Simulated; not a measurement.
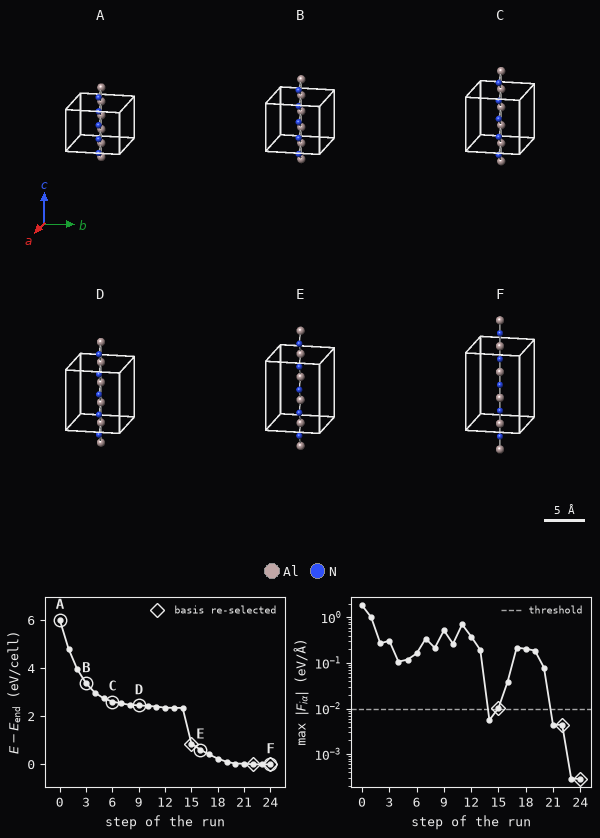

Frames of a relaxation of a wire of composition AlN, marked on the history of the run. The picture is a ball-and-stick view of the 3 repeat of the cell, with the vacuum cut short, seen slightly off an axis.

Case: strip chain of atoms.

Computed with an electronic-structure code, DFT PBE, scalar-relativistic, plane waves, PAW.

Input file:
```yaml
crystal:
  lattice:
    - [10.5, 0.0, 0.0]
    - [0.0, 9.3, 0.0]
    - [0.0, 0.0, 1.8189253655]
  atoms:
    - { symbol: Al, position: [0.4264585432, 0.5, 0.0], spin: 0.5 }
    - { symbol: "N", position: [0.5735414568, 0.5, 0.5], spin: 0.5 }
basis:
  ecutwfc: 420
kpoints:
  mp_grid: { grid: [1, 1, 35] }
hamiltonian:
  xc: pbe
scf:
  occupations: { method: gaussian, width: 0.05 }
output:
  forces: true
  stress: true
  eigenvalues: true
  populations: true
  write_density: true
  write_potential: true
  elf: true
  volumetric_format: npy
magnetization:
  spin_polarized: true
relax:
  adjacent_minimum: "off"
  f_tol: 0.01
  max_steps: 45
  cell: { fix: [a, b, alpha, beta, gamma], stress_tol: 0.03 }
```

Command:
```bash
dft run input.yaml --threads 2 --pin off --max-ram 5120MiB --backend cpu --events-out ev --progress --plain --runs-dir out
```

Q: What happens along the run?

A: The largest moves relative to the layer's centre, 0.77 Å, are those of Al1 and N2. Largest moves by element: Al 0.77 Å, N 0.77 Å. Along the periodic axis the drawn cell goes c 5.457 → 10.129 Å (+85.6 %). Near-neighbour distances that change, for instance: Al1–Al1 1.819 → 3.376 Å, N2–N2 1.819 → 3.376 Å, Al1–N2 1.792 → 1.688 Å. Near contacts open: Al1–Al1 (1.82 → 3.38 Å). Bond angles that change, for instance: N2–Al1–N2 61.0° → 180.0°, Al1–N2–Al1 61.0° → 180.0°. The energy falls by 6.014 eV per cell of the calculation in 21 accepted moves (24 points after the start). The largest force component goes from 1.8 to 0.00029 eV/Å. At 3 points the geometry stayed and the basis and grid were re-selected for the new cell (energy shift of 1.483 eV per cell of the calculation at most each time). The program noted that the starting moments weren't kept. The run may lie on a higher electronic state than the lowest, so the end point isn't shown to be the ground-state structure. Cost: 3.2 min on 2 threads of AMD EPYC 7R43 64-Core Processor (Zen 3) (shared host), peak memory 0.57 GiB. Energy changes below include the shifts from bases selected anew. From step 0 to 3: energy −2.640 eV per cell of the calculation. From step 3 to 6: Al and N atoms move most (0.06 Å), energy −0.762 eV per cell of the calculation. From step 6 to 9: Al and N atoms move most (0.14 Å), energy −0.156 eV per cell of the calculation. From step 9 to 16: Al and N atoms move most (0.19 Å), energy −1.840 eV per cell of the calculation. From step 16 to 24: Al and N atoms move most (0.37 Å), energy −0.615 eV per cell of the calculation.

```json
{"step": "0", "E − E(0), meV/atom": "0.00", "largest force component, eV/Å": "1.8305", "note": ""}
{"step": "1", "E − E(0), meV/atom": "-602.52", "largest force component, eV/Å": "1.0096", "note": ""}
{"step": "2", "E − E(0), meV/atom": "-1031.93", "largest force component, eV/Å": "0.2703", "note": ""}
{"step": "3", "E − E(0), meV/atom": "-1319.81", "largest force component, eV/Å": "0.3059", "note": ""}
{"step": "4", "E − E(0), meV/atom": "-1514.16", "largest force component, eV/Å": "0.1069", "note": ""}
{"step": "5", "E − E(0), meV/atom": "-1633.25", "largest force component, eV/Å": "0.1186", "note": ""}
{"step": "6", "E − E(0), meV/atom": "-1700.99", "largest force component, eV/Å": "0.1618", "note": ""}
{"step": "7", "E − E(0), meV/atom": "-1737.91", "largest force component, eV/Å": "0.3423", "note": ""}
{"step": "8", "E − E(0), meV/atom": "-1768.70", "largest force component, eV/Å": "0.2144", "note": ""}
{"step": "9", "E − E(0), meV/atom": "-1779.10", "largest force component, eV/Å": "0.5196", "note": ""}
{"step": "10", "E − E(0), meV/atom": "-1790.81", "largest force component, eV/Å": "0.2628", "note": ""}
{"step": "11", "E − E(0), meV/atom": "-1803.87", "largest force component, eV/Å": "0.7008", "note": ""}
{"step": "12", "E − E(0), meV/atom": "-1828.32", "largest force component, eV/Å": "0.3798", "note": ""}
{"step": "13", "E − E(0), meV/atom": "-1830.81", "largest force component, eV/Å": "0.1926", "note": ""}
{"step": "14", "E − E(0), meV/atom": "-1831.80", "largest force component, eV/Å": "0.0056", "note": ""}
{"step": "15", "E − E(0), meV/atom": "-2573.51", "largest force component, eV/Å": "0.0103", "note": "same geometry, new basis"}
{"step": "16", "E − E(0), meV/atom": "-2699.30", "largest force component, eV/Å": "0.0386", "note": ""}
{"step": "17", "E − E(0), meV/atom": "-2800.62", "largest force component, eV/Å": "0.2172", "note": ""}
{"step": "18", "E − E(0), meV/atom": "-2886.36", "largest force component, eV/Å": "0.2047", "note": ""}
{"step": "19", "E − E(0), meV/atom": "-2952.95", "largest force component, eV/Å": "0.1871", "note": ""}
{"step": "20", "E − E(0), meV/atom": "-2990.51", "largest force component, eV/Å": "0.0792", "note": ""}
{"step": "21", "E − E(0), meV/atom": "-2992.12", "largest force component, eV/Å": "0.0043", "note": ""}
{"step": "22", "E − E(0), meV/atom": "-3006.73", "largest force component, eV/Å": "0.0045", "note": "same geometry, new basis"}
{"step": "23", "E − E(0), meV/atom": "-3006.80", "largest force component, eV/Å": "0.0003", "note": ""}
{"step": "24", "E − E(0), meV/atom": "-3006.84", "largest force component, eV/Å": "0.0003", "note": "same geometry, new basis"}
```
